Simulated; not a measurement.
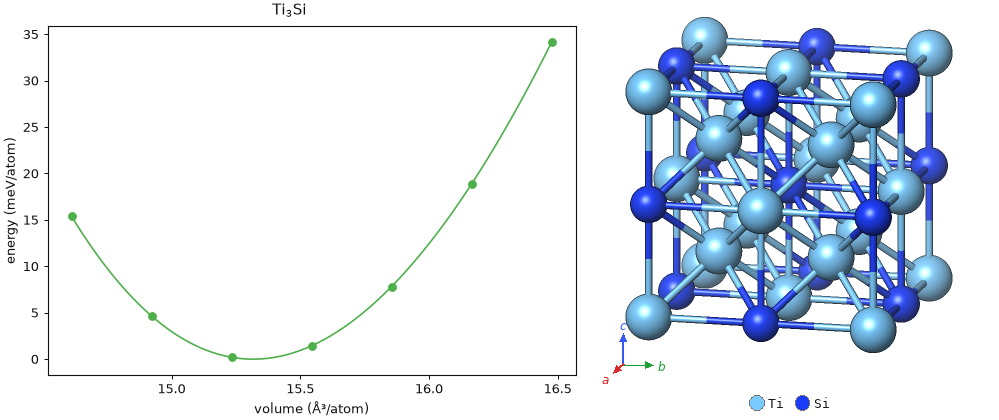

The figure shows the energy against volume for Ti₃Si, space group Fm-3m (No. 225). The conventional cell is drawn beside the plot.

Structure:
```xyz
4
Lattice="0.0000 3.1444 3.1444 3.1444 0.0000 3.1444 3.1444 3.1444 0.0000" Properties=species:S:1:pos:R:3 pbc="T T T"
Ti    0.0000    0.0000    0.0000
Ti    1.5722    1.5722    1.5722
Ti    4.7165    4.7165    4.7165
Si    3.1444    3.1444    3.1444
```

How it was computed, with an electronic-structure code: plane-wave DFT, no spin polarisation; energies at scaled volumes of the given cell, shape and fractions fixed, counted from the fit's minimum, third-order Birch-Murnaghan fit. Level: r2SCAN.

```tsv
setting	value
k mesh	7×7×7
occupations	Fermi–Dirac
smearing width	0.05 eV
potentials	built-in PAW
wave cutoff	500 eV
density cutoff	2000 eV
```

What equilibrium volume and bulk modulus follow from the curve?

A third-order Birch–Murnaghan fit gives V0 = 15.32 Å³/atom, B0 = 140 GPa and B′ = 3.9.

The computed values:

```
volume (Å³/atom)  energy (meV/atom)
           14.61              15.40
           14.92               4.67
           15.23               0.20
           15.54               1.43
           15.86               7.82
           16.17              18.86
           16.48              34.13
```

Time and hardware: the r2SCAN equation of state behind this (4 atoms in its input) took 57 s of wall time on 2 threads of AMD EPYC 7571. The host was shared with other jobs. The program was a development build.
